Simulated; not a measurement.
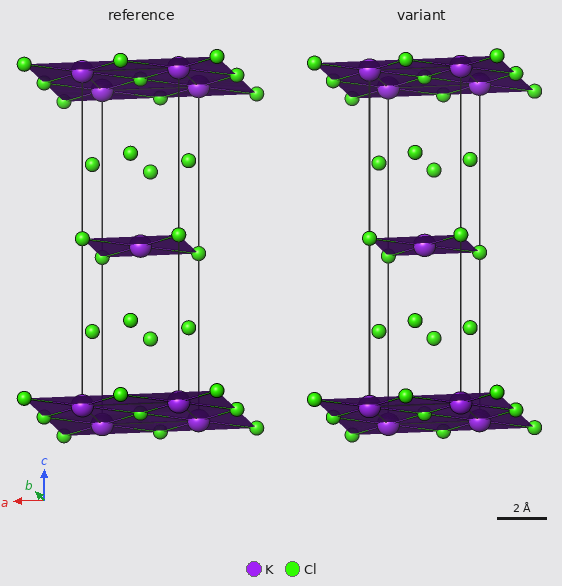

Left: a symmetric starting cell of KCl3. Right: the same structure after one change, at the same scale. Style: polyhedral. Shown: the conventional cell (2 times the calculation's cell), from a free direction. Lengths and directions refer to the drawn axes.

Theory: DFT PBEsol, scalar-relativistic, plane waves, PAW. Set-up: plane-wave cutoff 420 eV; k-point mesh 14 × 14 × 14; occupations gaussian; smearing width 0.1 eV; no spin polarisation.

What was changed?

Answer. The cell is strained by +0.7 % along c and −5.3 % across it (volume −9.7 %), the atoms keeping their fractional coordinates. No relaxation follows. The starting cell wasn't computed here and needn't be at equilibrium, so the pressure needn't be due to the change alone.

And its effect?

Answer. Among the bonded contacts that change: Cl–K 2.895 → 2.742 Å. The space group stays I4/mmm (No. 139). The pressure is 1.8 GPa (not all of it need come from the change, since the unchanged cell can be under pressure at this level too). The principal stresses (compression positive) are −0.1 GPa along c and 2.7 GPa across it. All forces vanish by symmetry.

Time and hardware: the PBEsol single point behind this (4 atoms in its input) took 25 s of wall time on one thread (processor not recorded). The program was a development build.
